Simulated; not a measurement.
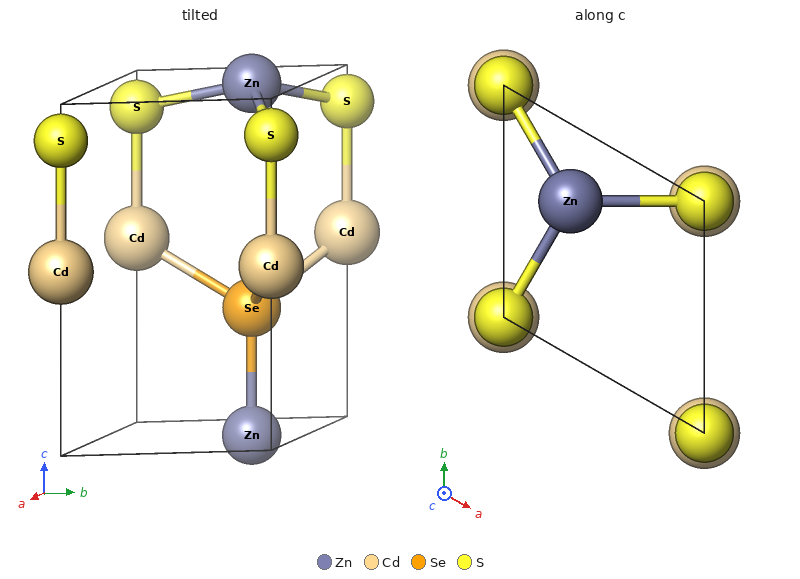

An orthographic ball-and-stick view of the structure, slightly off an axis and along the c axis. One conventional unit cell is framed, with atoms on its boundary repeated.

ZnCdSeS, space group P3m1 (No. 156), a = 3.849 Å, b = 3.849 Å, c = 6.448 Å, α = 90.00°, β = 90.00°, γ = 120.00°. It goes back to a structure listed in the Materials Project. The cell was then strained or its atoms displaced on purpose. It was run through an electronic-structure code as a DFT input.

This one geometry was computed with an electronic-structure code (DFT, plane waves, PAW) at three levels of theory: PBE, r2SCAN and HSE06. It was relaxed with r2SCAN and then strained.

Q: Which level gives the highest pressure at this volume, and what does that say about its equilibrium volume?

A: Highest: PBE (14.0 GPa), which points to the largest equilibrium volume. Lowest, with the smallest volume: r2SCAN (12.2 GPa). Levels within 0.5 GPa of each other can't be told apart.

Q: How does the band gap change with the level of theory?

A: PBE: a gap of 0.96 eV, direct; r2SCAN: a gap of 1.46 eV, direct; HSE06: a gap of 1.98 eV, direct.

Q: Collect the results in a table.

A:
| level | cutoff (eV) | k-mesh of the run's cell | gap (eV) | pressure (GPa) |
| --- | --- | --- | --- | --- |
| PBE | 420 | 12×12×4 | 0.96 | 14.0 |
| r2SCAN | 500 | 12×12×4 | 1.46 | 12.2 |
| HSE06 | 420 | 6×6×4 | 1.98 | 13.1 |

Gaps are taken on the k-mesh, the band path or extra points of each run.

Wall times with 4 atoms in the input: PBE single point, 12 s; r2SCAN single point, 26 s; HSE06 single point, 3.3 min. They ran on 4 threads of Arm Neoverse N1. Launch command: `dft run input.yaml --threads 4 --pin off --max-ram 4608MiB --backend cpu --events-out ev --progress --plain --runs-dir out`. This isn't a like-for-like benchmark. The hosts were shared with other jobs. The program was a development build.
